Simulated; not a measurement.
## Bi2Te3: single-point calculation (part 1 of 2)

Bi2Te3 (35 atoms in the cell), computed with DFT PBE, scalar-relativistic, plane waves, PAW, no spin polarisation.

The structure derives from a Materials Project entry. It belongs to a series of runs on one base structure; here: the perfect crystal in a cell of 35 atoms.

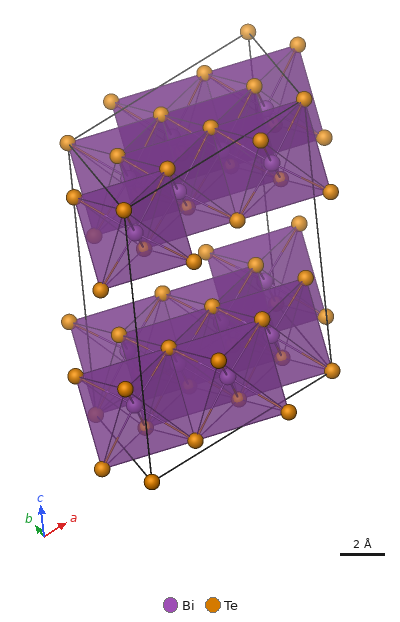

The structure as given in the input (polyhedral view of the cell of the calculation, seen slightly off an axis; polyhedra are completed across the faces of the cell). An atom can appear more than once, as a periodic image.

### Input file
```yaml
crystal:
  lattice:
    - [11.1165372802, -3.8508814747, 0.0]
    - [8.8932298242, 7.7017629494, 0.0]
    - [6.6699223681, 1.2836271582, 10.7186604914]
  atoms:
    - { symbol: Bi, position: [0.3972290391, 0.3972290391, 0.8083128827] }
    - { symbol: Bi, position: [0.6829433248, 0.540086182, 0.8083128827] }
    - { symbol: Bi, position: [0.9686576105, 0.6829433248, 0.8083128827] }
    - { symbol: Bi, position: [0.540086182, 0.9686576105, 0.8083128827] }
    - { symbol: Bi, position: [0.2543718962, 0.8258004677, 0.8083128827] }
    - { symbol: Bi, position: [0.8258004677, 0.1115147534, 0.8083128827] }
    - { symbol: Bi, position: [0.1115147534, 0.2543718962, 0.8083128827] }
    - { symbol: Bi, position: [0.6027709609, 0.6027709609, 0.1916871173] }
    - { symbol: Bi, position: [0.8884852466, 0.7456281038, 0.1916871173] }
    - { symbol: Bi, position: [0.1741995323, 0.8884852466, 0.1916871173] }
    - { symbol: Bi, position: [0.7456281038, 0.1741995323, 0.1916871173] }
    - { symbol: Bi, position: [0.459913818, 0.0313423895, 0.1916871173] }
    - { symbol: Bi, position: [0.0313423895, 0.3170566752, 0.1916871173] }
    - { symbol: Bi, position: [0.3170566752, 0.459913818, 0.1916871173] }
    - { symbol: Te, position: [0.2159838726, 0.2159838726, 0.3520483822] }
    - { symbol: Te, position: [0.5016981583, 0.3588410155, 0.3520483822] }
    - { symbol: Te, position: [0.787412444, 0.5016981583, 0.3520483822] }
    - { symbol: Te, position: [0.3588410155, 0.787412444, 0.3520483822] }
    - { symbol: Te, position: [0.0731267297, 0.6445553012, 0.3520483822] }
    - { symbol: Te, position: [0.6445553012, 0.9302695869, 0.3520483822] }
    - { symbol: Te, position: [0.9302695869, 0.0731267297, 0.3520483822] }
    - { symbol: Te, position: [0.0, 0.0, 0.0] }
    - { symbol: Te, position: [0.2857142857, 0.1428571429, 0.0] }
    - { symbol: Te, position: [0.5714285714, 0.2857142857, 0.0] }
    - { symbol: Te, position: [0.1428571429, 0.5714285714, 0.0] }
    - { symbol: Te, position: [0.8571428571, 0.4285714286, 0.0] }
    - { symbol: Te, position: [0.4285714286, 0.7142857143, 0.0] }
    - { symbol: Te, position: [0.7142857143, 0.8571428571, 0.0] }
    - { symbol: Te, position: [0.7840161274, 0.7840161274, 0.6479516178] }
    - { symbol: Te, position: [0.0697304131, 0.9268732703, 0.6479516178] }
    - { symbol: Te, position: [0.3554446988, 0.0697304131, 0.6479516178] }
    - { symbol: Te, position: [0.9268732703, 0.3554446988, 0.6479516178] }
    - { symbol: Te, position: [0.6411589845, 0.212587556, 0.6479516178] }
    - { symbol: Te, position: [0.212587556, 0.4983018417, 0.6479516178] }
    - { symbol: Te, position: [0.4983018417, 0.6411589845, 0.6479516178] }
basis:
  ecutwfc: 420
  xc_grid: 2
kpoints:
  mp_grid: { grid: [2, 2, 2], shift: [0.0, 0.0, 0.0] }
hamiltonian:
  xc: pbe
scf:
  occupations: { method: gaussian, width: 0.01 }
output:
  forces: true
  stress: true
  eigenvalues: true
  write_density: true
  write_potential: true
  elf: true
  volumetric_format: npy
```

Machine: 4 threads of Intel Xeon @ 2.50GHz (Skylake/Cascade Lake), 12 GiB of memory available, shared host.

Run as:
```bash
dft run input.yaml --threads 4 --pin off --max-ram 10240MiB --backend cpu --events-out ev --progress --plain --runs-dir out
```

### The program's output
```
Engine: dft, x86_64-unknown-linux-gnu
Pseudopotentials: kind: paw
Pseudopotential: Bi, paw, valence charge 15, recommended cutoff 420 eV (normal), Bi.paw
Pseudopotential: Te, paw, valence charge 16, recommended cutoff 420 eV (normal), Te.paw
Functional definition: PBE
  parameter kappa = 0.804
  parameter beta = 0.06672455060314922
  exchange = pbe_x(kappa = kappa, mu = beta*pi^2/3)
  correlation = pbe_c(beta = beta)
Crystal: 35 atoms, lattice volume = 1284.778 Å³
Basis set: ecut = 420 eV, 25133 PW (Γ), exchange–correlation on 160×160×180 points (8 copies of the dense FFT grid, shifted against one another)
Bands: 328, of which v1, the nominal top of the filled ones, is band 273 counted from 1 (272 counted from 0)
Symmetry: 42 space group operations
Space group: R-3m (ITA 166), of the structure as read, at distance tolerance 1.1e-4 Å
k-points: 4 of 8
Non-local potential: Bi, projectors of the file, l = 0: 2, l = 1: 2, l = 2: 2, l = 3: 2
Non-local potential: Te, projectors of the file, l = 0: 2, l = 1: 2, l = 2: 2, l = 3: 2
PAW form: soft (Blöchl's): semilocal exchange-correlation on the pseudo side does not see the compensation charge
PAW one-centre angular grid: Bi, 590 points (default); XC on 64 Gauss nodes
PAW one-centre angular grid: Te, 590 points (default); XC on 64 Gauss nodes
Initial density: superposition of atomic densities (neutral atoms: chi_scale 0, normalization atom), corrected by the library's trained network
Initial wavefunctions: pseudopotential atomic-orbital guess
Functional: x = pbe(κ = 0.804, μ = 0.2195149727645171), c = pbe(β = 0.06672455060314922)
SCF iter   1: F=—  HF=-320139.177658 eV  |F-HF|=—  |Δ(HF+E_count)|=         —  Δρ=1.18e-3  dr2=3.85e-2  ethr=1.77e-3  ⟨swp⟩=6.8  Hψ=5187  notcnv=0  defer=20
preconditioner: auto → Resta (q_TF=auto, 2.366 Å⁻¹)  ε∞=4.1  [insulator: Δε(μ)=0.558 eV  Ē_g=8.195 eV  σ=0.010 eV  W_gap=1.00  n_scr=296 (ndim 8)  ℏωp=14.5 eV  f_vac=0.039  D(μ)=0.00/eV (n_scr^D=0)  ε∞_Penn≈4.1]
SCF iter   2: F=—  HF=-320139.151305 eV  |F-HF|=—  |Δ(HF+E_count)|=   2.64e-2  Δρ=5.85e-4  dr2=8.57e-3  ethr=7.06e-6  ⟨swp⟩=3.0  Hψ=2702  notcnv=0  defer=187
SCF iter   3: F=—  HF=-320139.152072 eV  |F-HF|=—  |Δ(HF+E_count)|=   7.68e-4  Δρ=3.35e-4  dr2=1.57e-3  ethr=1.57e-6  ⟨swp⟩=2.8  Hψ=1719  notcnv=0  defer=187
SCF iter   4: F=—  HF=-320139.153125 eV  |F-HF|=—  |Δ(HF+E_count)|=   1.05e-3  Δρ=1.66e-4  dr2=4.52e-4  ethr=2.88e-7  ⟨swp⟩=2.8  Hψ=1781  notcnv=0  defer=187
SCF iter   5: F=—  HF=-320139.153389 eV  |F-HF|=—  |Δ(HF+E_count)|=   2.65e-4  Δρ=6.76e-5  dr2=5.91e-5  ethr=8.29e-8  ⟨swp⟩=2.0  Hψ=1621  notcnv=0  defer=187
SCF iter   6: F=—  HF=-320139.153859 eV  |F-HF|=—  |Δ(HF+E_count)|=   4.70e-4  Δρ=1.06e-5  dr2=2.50e-6  ethr=1.08e-8  ⟨swp⟩=2.0  Hψ=1797  notcnv=0  defer=187
SCF iter   7: F=—  HF=-320139.153863 eV  |F-HF|=—  |Δ(HF+E_count)|=   3.38e-6  Δρ=3.25e-6  dr2=2.85e-7  ethr=4.58e-10  ⟨swp⟩=2.0  Hψ=1937  notcnv=0  defer=187
SCF iter   8: F=-320139.153863 eV  HF=-320139.153863 eV  |F-HF|=7.74e-9  |Δ(HF+E_count)|=   2.02e-7  Δρ=1.15e-6  dr2=2.79e-8  ethr=1.83e-11  ⟨swp⟩=17.2  Hψ=11650  notcnv=0
SCF 1 converged in 8 iterations: F = -320139.153863 eV  dr2 = 2.79e-8
  greatest PAW one-centre occupation: 0.998 electrons in one spin orbital (limit 2), on the Te atom at site 20 (counted from 0), in its partial waves of l = 2
```

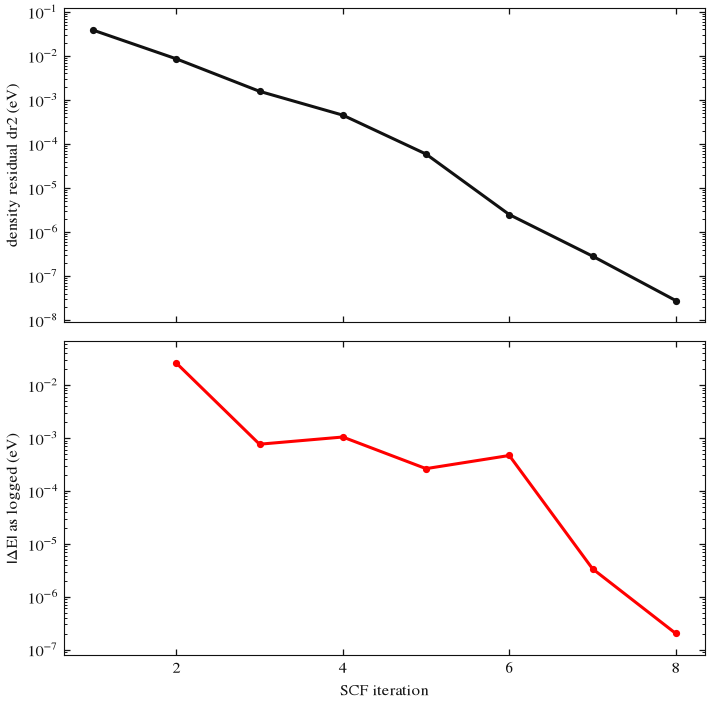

Convergence of the self-consistent field: density residual dr2 and size of the energy change against the SCF iteration. The residual falls at every step.

```
SCF converged after 8 iterations
Free energy (F): -320139.153863 eV
Harris-Foulkes:  -320139.153863 eV  (|F-HF|=7.74e-9)
Internal energy: -320139.153863 eV  (E = F + TS)
E sigma→0 (E₀):  -320139.153863 eV
Fermi energy:    8.136048 eV
--- Per-component energies (eV) ---
  E_band       = -7513.198179
  E_kinetic    = 7991.236008
  E_local      = -52421.841371  (includes V_loc(G=0)·N_el)
  E_nonlocal   = 1341.661894
  E_hartree    = 25878.836598
  E_xc         = -4725.311601
  E_vxc        = -4199.239840  (∫ρ·V_xc dr)
  E_paw        = -247188.186628  (= ΣΔE_a)
  E_vpaw       = -11982.694447  (= ΣTr[D̂ρ^β])
  E_aug_tail   = -0.009962  (compensation charges beyond the density's cutoff)
  E_ewald      = -51015.538801
  E_smearing   = -0.000000  (= −TS)
  E_closure    = 0.000000  (closes the sum)
  Σ components = -320139.153863   (vs F -320139.153863, Δ=0.00e0)
--- Forces (eV/Å), atoms counted from 1 ---
  atom   1  Bi     0.00000000     0.00000000    -0.00847765
  atom   2  Bi     0.00000000     0.00000000    -0.00847765
  atom   3  Bi     0.00000000     0.00000000    -0.00847765
  atom   4  Bi     0.00000000     0.00000000    -0.00847765
  atom   5  Bi     0.00000000     0.00000000    -0.00847765
  atom   6  Bi     0.00000000     0.00000000    -0.00847765
  atom   7  Bi     0.00000000     0.00000000    -0.00847765
  atom   8  Bi    -0.00000000    -0.00000000     0.00847765
  atom   9  Bi    -0.00000000    -0.00000000     0.00847765
  atom  10  Bi    -0.00000000    -0.00000000     0.00847765
  atom  11  Bi    -0.00000000    -0.00000000     0.00847765
  atom  12  Bi    -0.00000000    -0.00000000     0.00847765
  atom  13  Bi    -0.00000000    -0.00000000     0.00847765
  atom  14  Bi    -0.00000000    -0.00000000     0.00847765
  atom  15  Te     0.00000000     0.00000000    -0.02566769
  atom  16  Te     0.00000000     0.00000000    -0.02566769
  atom  17  Te     0.00000000     0.00000000    -0.02566769
  atom  18  Te     0.00000000     0.00000000    -0.02566769
  atom  19  Te     0.00000000     0.00000000    -0.02566769
  atom  20  Te     0.00000000     0.00000000    -0.02566769
  atom  21  Te     0.00000000     0.00000000    -0.02566769
  atom  22  Te     0.00000000     0.00000000     0.00000000
  atom  23  Te    -0.00000000    -0.00000000     0.00000000
  atom  24  Te     0.00000000     0.00000000     0.00000000
  atom  25  Te     0.00000000    -0.00000000    -0.00000000
  atom  26  Te    -0.00000000     0.00000000    -0.00000000
  atom  27  Te     0.00000000    -0.00000000     0.00000000
  atom  28  Te    -0.00000000    -0.00000000    -0.00000000
  atom  29  Te    -0.00000000    -0.00000000     0.02566769
  atom  30  Te    -0.00000000    -0.00000000     0.02566769
  atom  31  Te    -0.00000000    -0.00000000     0.02566769
  atom  32  Te    -0.00000000    -0.00000000     0.02566769
  atom  33  Te    -0.00000000    -0.00000000     0.02566769
  atom  34  Te    -0.00000000    -0.00000000     0.02566769
  atom  35  Te    -0.00000000    -0.00000000     0.02566769
  max |Σ_I F_I| component: 2.07e-18 eV/Å
--- Stress (GPa, compression-positive) ---
        0.031905       0.000000      -0.000000
       -0.000000       0.031905      -0.000000
       -0.000000      -0.000000       0.066739
  P = ⅓ Tr σ = 0.0435 GPa (0.435 kbar)
--- Band table (eV) ---
  k-point 0: bands = ["-28.4156", "-28.4156", "-28.4155", "-28.4155", "-28.4155", "-28.4155", "-28.4155", "-28.4155", "-28.4154", "-28.4154", ... 118 levels left out ..., "-15.0526", "-15.0526", "-15.0526", "-15.0526", "-15.0526", "-15.0521", "-15.0516", "-15.0516", "-15.0516", "-15.0516", "-15.0516", "-15.0516", "-15.0511", "-15.0501", "-15.0501", "-15.0501", "-15.0501", "-15.0501", "-15.0501", "-15.0482", "-15.0482", "-15.0472", "-15.0472", "-15.0472", "-15.0472", "-15.0472", "-15.0472", "-15.0471", "-15.0471",
      "-15.0461", "-15.0461", "-15.0461", "-15.0461", "-15.0461", "-15.0461", "-15.0440", "-15.0440", "-15.0440", "-15.0440", "-15.0440", "-15.0440", "-15.0429", "-15.0429", "-15.0429", "-15.0429", "-15.0429", "-15.0429", "-4.8910", "-4.3434", "-3.7529", "-3.7529", "-3.7529", "-3.7529", "-3.7529", "-3.7529", "-3.4643", "-3.4643", "-3.4643", "-3.4643", "-3.4643", "-3.4643", "-2.8660", "-2.3421", "-2.3421", "-2.3421", "-2.3421", "-2.3421", "-2.3421", "-1.8102",
      "-1.8102", "-1.8102", "-1.8102", "-1.8102", "-1.8102", "-1.3999", "-1.3999", "-1.3999", "-1.3999", "-1.3999", "-1.3999", "-0.8475", "-0.1348", "3.8775", "3.8775", "3.8775", "3.8775", "3.8775", "3.8775", "4.3054", "4.3054", "4.3054", "4.3054", "4.3054", "4.3054", "4.6134", "4.6134", "4.6134", "4.6134", "4.6134", "4.6134", "4.9503", "4.9503", "4.9503", "4.9503", "4.9503", "4.9503", "5.7125", "5.7125", "5.7125",
      "5.7125", "5.7125", "5.7125", "6.1004", "6.1395", "6.2050", "6.2050", "6.2050", "6.2050", "6.2050", "6.2050", "6.4656", "6.4656", "6.6087", "6.6087", "6.6159", "6.6159", "6.6159", "6.6159", "6.6159", "6.6159", "7.0450", "7.0450", "7.0450", "7.0450", "7.0450", "7.0450", "7.2831", "7.2831", "7.2896", "7.2896", "7.2896", "7.2896", "7.2896", "7.2896", "7.8651", "8.4070", "8.9875", "8.9875", "9.3744",
      "9.3744", "9.3744", "9.3744", "9.3744", "9.3744", "9.8067", "9.8067", "9.8067", "9.8067", "9.8067", "9.8067", "9.9403", "10.0603", "10.0603", "10.0603", "10.0603", "10.0603", "10.0603", "10.1427", "10.1427", "10.7561", "10.7561", "10.7561", "10.7561", "10.7561", "10.7561", "11.2444", "11.2444", "11.2444", "11.2444", "11.2444", "11.2444", "12.2945", "12.2945", "12.2945", "12.2945", "12.2945", "12.2945", "12.3330", "12.3330",
      "12.3330", "12.3330", "12.3330", "12.3330", "13.1068", "13.1461", "13.1461", "13.1461", "13.1461", "13.1461", "13.1461"]
```
